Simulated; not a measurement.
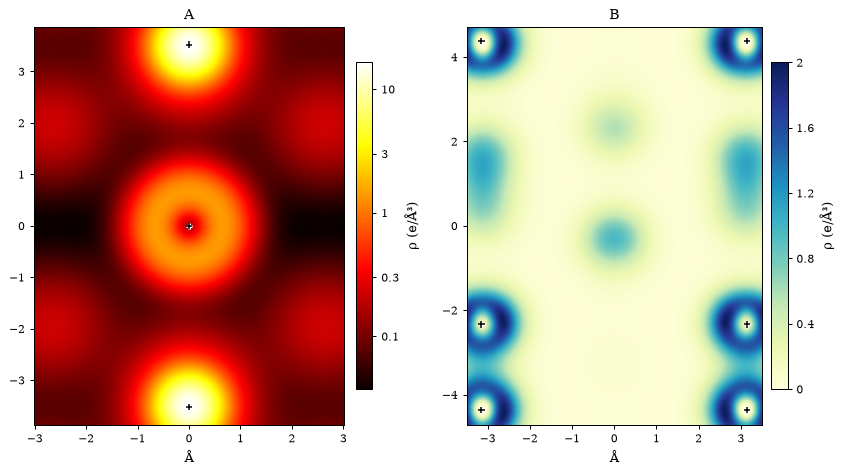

The valence pseudo-density of 2 systems, each on a plane through atoms (crosses mark nuclei in the plane).

All numbers below come from DFT PBEsol, scalar-relativistic, plane waves, PAW.

System 1: BaSn5, the (100) plane of the conventional cell. Space group P6/mmm; a structure from a database of computed crystals, not necessarily the ambient phase.

```
Ba Sn
1.0
     5.33849    0.00000    0.00000
    -2.66925    4.62327    0.00000
     0.00000    0.00000    7.04593
Ba Sn
1 5
Direct
  0.00000 0.00000 0.50000
  0.66667 0.33333 0.78998
  0.00000 0.00000 0.00000
  0.66667 0.33333 0.21002
  0.33333 0.66667 0.21002
  0.33333 0.66667 0.78998
```

System 2: Cl, the (011) plane of the conventional cell. Space group Cmce; a generated structure, not necessarily the stable one.

```
Cl
1.0
     6.29693    0.00000    0.00000
     0.00000    3.79344    0.00000
     0.00000    0.00000    7.87323
Cl
8
Cartesian
  0.0000 0.5053 0.8843
  3.1485 2.4020 0.8843
  0.0000 1.3914 4.8209
  3.1485 3.2882 4.8209
  0.0000 3.2882 6.9889
  3.1485 1.3914 6.9889
  0.0000 2.4020 3.0523
  3.1485 0.5053 3.0523
```

Which map belongs to which system?

Answer. Panel A is system 1, BaSn5: the plane holds Ba and Sn. Ba–Sn (3.52 Å): the density is about 0.11 e/Å³ at the midpoint. Panel B is system 2, Cl: the plane holds Cl. Cl–Cl (2.04 Å): ρ at the midpoint is about 1 e/Å³.

Time and hardware: of two timed runs behind this (PBEsol cell relaxation; inputs of 4 to 6 atoms), the shorter took 13 s of wall time and the longer 17 s, on 2 to 4 threads of AMD EPYC 7R43 (Zen 3) or AMD EPYC 9R45 (Zen 5). Launch command of the longer: `dft run input.yaml --threads 2 --pin off --max-ram 5120MiB --backend cpu --events-out ev --progress --plain --runs-dir out`. The hosts were shared with other jobs. The program was a development build.
